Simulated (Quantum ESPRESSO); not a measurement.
# AlGaP2 (P-4m2) in Quantum ESPRESSO: a series of runs

One crystal, AlGaP2, is run at these levels: PBEsol; tasks: single point, equation of state.

All numbers are computed with Quantum ESPRESSO 7.5; they aren't measurements. Logs are shortened: lines on timing, memory, paths and dates and some standing lists are left out, and cuts for length are marked.

## 1. Starting point

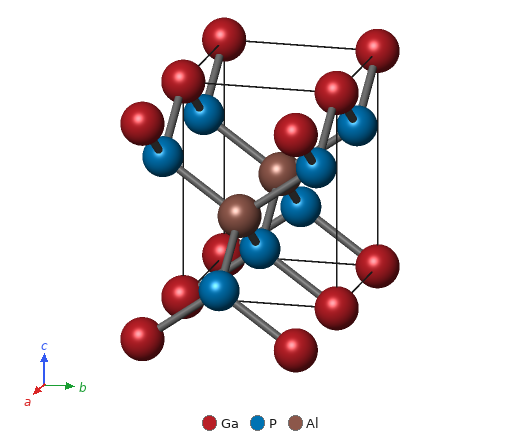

The structure, seen slightly off an axis (gallium red, phosphorus blue, aluminium brown).

The cell comes from a database or a generator and needn't be the stable form of this composition.

## 2. Single point, PBEsol, 19.16 Å³/atom

Input file pw.in:

```
&CONTROL
  calculation = 'scf'
  prefix = 'pwscf'
  outdir = './tmp'
  pseudo_dir = './pseudo'
  tstress = .true.
  disk_io = 'nowf'
/
&SYSTEM
  ibrav = 0
  nat = 4
  ntyp = 3
  ecutwfc = 56
  ecutrho = 448
  nbnd = 24
  occupations = 'smearing'
  smearing = 'fd'
  degauss = 0.00367493
/
&ELECTRONS
  conv_thr = 8d-10
  electron_maxstep = 120
  mixing_beta = 0.5
/
ATOMIC_SPECIES
Ga    69.7230 ga_pbesol_v1.4.uspp.F.UPF
P     30.9738 p_pbesol_v1.5.uspp.F.UPF
Al    26.9815 al_pbesol_v1.uspp.F.UPF
CELL_PARAMETERS angstrom
   3.7865825996    0.0000000000    0.0000000000
   0.0000000000    3.7865825996    0.0000000000
   0.0000000000    0.0000000000    5.3442376253
ATOMIC_POSITIONS crystal
Ga     0.0000000000    0.0000000000    0.0000000000
P      0.5000000000    0.0000000000    0.7496088000
P      0.0000000000    0.5000000000    0.2503912000
Al     0.5000000000    0.5000000000    0.5000000000
K_POINTS automatic
7 7 5 0 0 0
```

Potentials or basis: GBRV 1.5 PBEsol.

On the command line:

```console
OMP_NUM_THREADS=1 mpirun -n 2 pw.x -nk 2 -in pw.in > pw.out
```

pw.out:

```text
This program is part of the open-source Quantum ESPRESSO suite
     for quantum simulation of materials; please cite
[... 6 lines left out ...]
     using ibrav=0 with symmetry is DISCOURAGED, use correct ibrav instead

     K-points division:     npool     =       2
     Subspace diagonalization in iterative solution of the eigenvalue problem:
     a serial algorithm will be used

     G-vector sticks info
     --------------------
     sticks:   dense  smooth     PW     G-vecs:    dense   smooth      PW
     Sum        1829     917    261                82721    29197    4549

     Using Slab Decomposition

     bravais-lattice index     =            0
     lattice parameter (alat)  =       7.1556  a.u.
     unit-cell volume          =     517.1032 (a.u.)^3
     number of atoms/cell      =            4
     number of atomic types    =            3
     number of electrons       =        32.00
     number of Kohn-Sham states=           24
     kinetic-energy cutoff     =      56.0000  Ry
     charge density cutoff     =     448.0000  Ry
     scf convergence threshold =      8.0E-10
     mixing beta               =       0.5000
     number of iterations used =            8  plain     mixing
     Exchange-correlation= SLA  PW   PSX  PSC
                           (   1   4  10   8   0   0   0)

     celldm(1)=   7.155604  celldm(2)=   0.000000  celldm(3)=   0.000000
     celldm(4)=   0.000000  celldm(5)=   0.000000  celldm(6)=   0.000000

     crystal axes: (cart. coord. in units of alat)
               a(1) = (   1.000000   0.000000   0.000000 )
               a(2) = (   0.000000   1.000000   0.000000 )
               a(3) = (   0.000000   0.000000   1.411362 )

     reciprocal axes: (cart. coord. in units 2 pi/alat)
               b(1) = (  1.000000  0.000000  0.000000 )
               b(2) = (  0.000000  1.000000  0.000000 )
               b(3) = (  0.000000  0.000000  0.708536 )

     PseudoPot. # 1 for Ga read from file:
     ga_pbesol_v1.4.uspp.F.UPF
     Pseudo is Ultrasoft + core correction, Zval = 19.0
     Generated by new atomic code, or converted to UPF format
     Using radial grid of  871 points,  6 beta functions with:
                l(1) =   0
                l(2) =   0
                l(3) =   1
                l(4) =   1
                l(5) =   2
                l(6) =   2
     Q(r) pseudized with  8 coefficients,  rinner =    1.250   1.250   1.250
                                                       1.250   1.250

     PseudoPot. # 2 for P  read from file:
     p_pbesol_v1.5.uspp.F.UPF
     Pseudo is Ultrasoft + core correction, Zval =  5.0
     Generated by new atomic code, or converted to UPF format
     Using radial grid of  903 points,  6 beta functions with:
                l(1) =   0
                l(2) =   0
                l(3) =   1
                l(4) =   1
                l(5) =   2
                l(6) =   2
     Q(r) pseudized with  8 coefficients,  rinner =    1.300   1.300   1.300
                                                       1.300   1.300

     PseudoPot. # 3 for Al read from file:
     al_pbesol_v1.uspp.F.UPF
     Pseudo is Ultrasoft + core correction, Zval =  3.0
     Generated by new atomic code, or converted to UPF format
     Using radial grid of  893 points,  3 beta functions with:
                l(1) =   0
                l(2) =   1
                l(3) =   2
     Q(r) pseudized with  8 coefficients,  rinner =    0.900   0.900   0.900
                                                       0.900   0.900

     atomic species   valence    mass     pseudopotential
     Ga               19.00    69.72300     Ga( 1.00)
     P                 5.00    30.97380     P ( 1.00)
     Al                3.00    26.98150     Al( 1.00)

      8 Sym. Ops. (no inversion) found

   Cartesian axes

     site n.     atom                  positions (alat units)
         1        Ga     tau(   1) = (   0.0000000   0.0000000   0.0000000  )
         2        P      tau(   2) = (   0.5000000   0.0000000   1.0579691  )
         3        P      tau(   3) = (   0.0000000   0.5000000   0.3533925  )
         4        Al     tau(   4) = (   0.5000000   0.5000000   0.7056808  )

     number of k points=    30  Fermi-Dirac smearing, width (Ry)=  0.0037
                       cart. coord. in units 2pi/alat
        k(    1) = (   0.0000000   0.0000000   0.0000000), wk =   0.0081633
        k(    2) = (   0.0000000   0.0000000   0.1417071), wk =   0.0163265
        k(    3) = (   0.0000000   0.0000000   0.2834142), wk =   0.0163265
        k(    4) = (   0.0000000   0.1428571   0.0000000), wk =   0.0326531
        k(    5) = (   0.0000000   0.1428571   0.1417071), wk =   0.0653061
        k(    6) = (   0.0000000   0.1428571   0.2834142), wk =   0.0653061
[... 22 lines left out ...]
        k(   29) = (   0.4285714   0.4285714   0.1417071), wk =   0.0653061
        k(   30) = (   0.4285714   0.4285714   0.2834142), wk =   0.0653061

     Dense  grid:    82721 G-vectors     FFT dimensions: (  50,  50,  72)

     Smooth grid:    29197 G-vectors     FFT dimensions: (  36,  36,  50)

     Initial potential from superposition of free atoms

     starting charge      30.9973, renormalised to      32.0000
     Starting wfcs are   24 randomized atomic wfcs

     Self-consistent Calculation

     iteration #  1     ecut=    56.00 Ry     beta= 0.50
     Davidson diagonalization with overlap
     ethr =  1.00E-02,  avg # of iterations =  5.7

     total energy              =    -451.22402538 Ry
     estimated scf accuracy    <       3.30088753 Ry

     iteration #  2     ecut=    56.00 Ry     beta= 0.50
     Davidson diagonalization with overlap
     ethr =  1.00E-02,  avg # of iterations =  2.0

     total energy              =    -452.60304852 Ry
     estimated scf accuracy    <       1.09644814 Ry

     iteration #  3     ecut=    56.00 Ry     beta= 0.50
     Davidson diagonalization with overlap
     ethr =  3.43E-03,  avg # of iterations =  2.0

     total energy              =    -452.74808904 Ry
     estimated scf accuracy    <       0.05354340 Ry

     iteration #  4     ecut=    56.00 Ry     beta= 0.50
     Davidson diagonalization with overlap
     ethr =  1.67E-04,  avg # of iterations =  2.4

     total energy              =    -452.75014989 Ry
     estimated scf accuracy    <       0.00798189 Ry

     iteration #  5     ecut=    56.00 Ry     beta= 0.50
     Davidson diagonalization with overlap
     ethr =  2.49E-05,  avg # of iterations =  3.8

     total energy              =    -452.75271481 Ry
     estimated scf accuracy    <       0.00284755 Ry

     iteration #  6     ecut=    56.00 Ry     beta= 0.50
     Davidson diagonalization with overlap
     ethr =  8.90E-06,  avg # of iterations =  2.5

     negative rho (up, down):  2.376E-07 0.000E+00

     total energy              =    -452.75283910 Ry
     estimated scf accuracy    <       0.00030436 Ry

     iteration #  7     ecut=    56.00 Ry     beta= 0.50
     Davidson diagonalization with overlap
     ethr =  9.51E-07,  avg # of iterations =  6.4
[... 6 lines left out ...]
     iteration #  8     ecut=    56.00 Ry     beta= 0.50
     Davidson diagonalization with overlap
     ethr =  3.22E-08,  avg # of iterations =  5.5

     negative rho (up, down):  3.466E-07 0.000E+00

     total energy              =    -452.75298593 Ry
     estimated scf accuracy    <       0.00000007 Ry

     iteration #  9     ecut=    56.00 Ry     beta= 0.50
     Davidson diagonalization with overlap
     ethr =  2.14E-10,  avg # of iterations =  7.1

     negative rho (up, down):  3.548E-07 0.000E+00

     total energy              =    -452.75298607 Ry
     estimated scf accuracy    <       0.00000003 Ry

     iteration # 10     ecut=    56.00 Ry     beta= 0.50
     Davidson diagonalization with overlap
     ethr =  8.89E-11,  avg # of iterations =  2.0

     negative rho (up, down):  3.541E-07 0.000E+00

     total energy              =    -452.75298607 Ry
     estimated scf accuracy    <          1.9E-09 Ry

     iteration # 11     ecut=    56.00 Ry     beta= 0.50
     Davidson diagonalization with overlap
     ethr =  5.93E-12,  avg # of iterations =  4.1

     negative rho (up, down):  3.535E-07 0.000E+00

     End of self-consistent calculation

          k = 0.0000 0.0000 0.0000 (  3633 PWs)   bands (ev):

   -86.7531 -86.7515 -86.7515  -7.4880  -7.3790  -7.3790  -7.3229  -7.2840
    -5.4787  -2.5270   0.6634   4.3685   4.3685   6.8996   6.9653   6.9653
     8.4084   8.7619  10.0974  11.1454  11.1476  11.1476  16.1290  16.2766

          k = 0.0000 0.0000 0.1417 (  3656 PWs)   bands (ev):

   -86.7531 -86.7515 -86.7515  -7.4908  -7.3793  -7.3793  -7.3221  -7.2840
    -5.3107  -3.0558   1.3700   4.5288   4.5288   6.0395   6.5463   6.5463
     8.4476   9.2564  10.6553  10.9173  11.7676  11.7676  15.0752  16.7418

          k = 0.0000 0.0000 0.2834 (  3672 PWs)   bands (ev):

   -86.7531 -86.7515 -86.7515  -7.4951  -7.3798  -7.3798  -7.3208  -7.2840
    -4.8436  -3.9396   2.7564   4.5438   4.9833   4.9833   5.7603   5.7603
     8.9086   9.7775  10.2556  11.3933  13.1397  13.1397  14.3931  14.9344

          k = 0.0000 0.1429 0.0000 (  3663 PWs)   bands (ev):

   -86.7531 -86.7515 -86.7515  -7.4812  -7.3910  -7.3785  -7.3191  -7.2872
    -5.3018  -2.5071   0.7560   3.5988   4.5128   5.7909   6.4634   6.9034
     8.7235   9.9051  10.6906  11.2108  11.3101  11.9478  15.2900  15.9767

          k = 0.0000 0.1429 0.1417 (  3663 PWs)   bands (ev):

   -86.7531 -86.7515 -86.7515  -7.4840  -7.3912  -7.3787  -7.3181  -7.2871
    -5.1378  -2.9808   1.3064   3.8767   4.6671   4.8755   6.5432   6.6726
     8.9131  10.0300  10.5350  11.4868  11.7780  12.4404  15.2494  15.4199

          k = 0.0000 0.1429 0.2834 (  3668 PWs)   bands (ev):

   -86.7531 -86.7515 -86.7515  -7.4882  -7.3916  -7.3792  -7.3167  -7.2871
    -4.6834  -3.8098   2.3451   3.6408   4.7435   5.1024   5.8306   5.8653
     9.4535  10.2781  11.0243  11.5881  12.6777  12.8103  13.6302  14.1967

          k = 0.0000 0.2857 0.0000 (  3671 PWs)   bands (ev):

   -86.7531 -86.7515 -86.7514  -7.4682  -7.4147  -7.3773  -7.3102  -7.2942
    -4.7937  -2.6137   0.9571   2.8567   4.0438   4.9232   5.3548   6.6596
     9.2435  10.8667  11.6061  11.7814  12.5825  13.0636  14.3856  15.1794

          k = 0.0000 0.2857 0.1417 (  3671 PWs)   bands (ev):

   -86.7531 -86.7515 -86.7514  -7.4710  -7.4147  -7.3775  -7.3091  -7.2941
    -4.6449  -2.8918   0.9634   3.1354   3.5799   5.0555   6.0653   6.4557
     9.4137   9.9825  11.7974  11.9981  12.6070  13.7125  14.0222  14.1017
[... 103 lines left out ...]
          k = 0.2857 0.4286 0.1417 (  3651 PWs)   bands (ev):

   -86.7531 -86.7515 -86.7515  -7.4569  -7.4376  -7.3596  -7.3143  -7.2963
    -3.3430  -2.7291   0.8019   1.8816   3.2623   4.0743   4.7887   4.8822
     9.0915   9.5245  10.9831  11.9415  14.0144  14.3254  14.8885  15.3942

          k = 0.2857 0.4286 0.2834 (  3660 PWs)   bands (ev):

   -86.7531 -86.7515 -86.7515  -7.4600  -7.4390  -7.3597  -7.3140  -7.2948
    -3.1333  -2.8185   0.6796   1.5029   3.2688   3.7047   4.9298   5.0861
     9.8225  10.6887  11.7135  12.7187  13.0103  13.9075  14.4736  14.9649

          k = 0.4286 0.4286 0.0000 (  3614 PWs)   bands (ev):

   -86.7531 -86.7515 -86.7515  -7.4515  -7.4488  -7.3431  -7.3225  -7.2933
    -2.8445  -2.5164   0.3270   1.4340   4.1530   4.1810   4.4674   4.4796
     8.3600   8.7509   8.8209   9.7434  16.9664  17.2158  17.2725  17.3818

          k = 0.4286 0.4286 0.1417 (  3641 PWs)   bands (ev):

   -86.7531 -86.7515 -86.7515  -7.4530  -7.4500  -7.3431  -7.3222  -7.2925
    -2.7838  -2.5097   0.3894   1.4869   3.3917   4.0109   4.2315   4.5524
     8.7984   9.2313   9.8431  10.6817  15.2715  16.3385  16.4736  17.2164

          k = 0.4286 0.4286 0.2834 (  3653 PWs)   bands (ev):

   -86.7531 -86.7515 -86.7515  -7.4555  -7.4520  -7.3432  -7.3218  -7.2912
    -2.6528  -2.5280   0.4963   1.5771   2.9840   3.3042   4.0278   4.2562
    10.2294  10.9069  11.7027  12.4284  12.8864  13.9514  14.3086  15.2548

     the Fermi energy is     7.6550 ev

!    total energy              =    -452.75298607 Ry
     estimated scf accuracy    <          9.2E-11 Ry
     smearing contrib. (-TS)   =      -0.00000000 Ry
     internal energy E=F+TS    =    -452.75298607 Ry

     The total energy is F=E-TS. E is the sum of the following terms:
     one-electron contribution =    -443.91577928 Ry
     hartree contribution      =     233.81662760 Ry
     xc contribution           =     -64.17715230 Ry
     ewald contribution        =    -178.47668209 Ry

     convergence has been achieved in  11 iterations

     Computing stress (Cartesian axis) and pressure

     negative rho (up, down):  3.535E-07 0.000E+00
          total   stress  (Ry/bohr**3)                   (kbar)     P=       55.40
   0.00037665  -0.00000000   0.00000000           55.41       -0.00        0.00
  -0.00000000   0.00037665   0.00000000           -0.00       55.41        0.00
   0.00000000   0.00000000   0.00037645            0.00        0.00       55.38

=------------------------------------------------------------------------------=
   JOB DONE.
=------------------------------------------------------------------------------=
```

It took 51 s on 2 MPI ranks of Intel Xeon Platinum 8375C at 2.90GHz (Ice Lake), shared host; peak memory 0.5 GiB.

What came out:

```yaml
Free_energy: -6160.0182 eV
Pressure: 5.5 GPa
Band_gap_on_the_k_mesh: 1.39 eV, indirect (least direct gap 1.44 eV)
```

Caveat: an odd mesh through Γ misses points on the zone boundary, where band edges often lie.

## 3. Single point, PBEsol, 19.56 Å³/atom

Changes to pw.in since step 2:

```diff
@@ -29,5 +29,5 @@
 CELL_PARAMETERS angstrom
-   3.7865825996    0.0000000000    0.0000000000
-   0.0000000000    3.7865825996    0.0000000000
-   0.0000000000    0.0000000000    5.3442376253
+   3.8132495529    0.0000000000    0.0000000000
+   0.0000000000    3.8132495529    0.0000000000
+   0.0000000000    0.0000000000    5.3818743415
 ATOMIC_POSITIONS crystal
```

Potentials or basis: GBRV 1.5 PBEsol.

On the command line:

```console
OMP_NUM_THREADS=1 mpirun -n 2 pw.x -nk 2 -in pw.in > pw.out
```

Wall time 51 s (2 MPI ranks of Intel Xeon Platinum 8375C at 2.90GHz (Ice Lake), shared host); peak memory 0.52 GiB.

Results (log left out):

| Item | Value |
| --- | --- |
| Free energy | -6160.0635 eV |
| Pressure | 3.3 GPa |
| Band gap on the k mesh | 1.43 eV, indirect (least direct gap 1.48 eV) |

Caveat: an odd mesh through Γ misses points on the zone boundary, where band edges often lie.

(Part 1 of 2 ends here.)
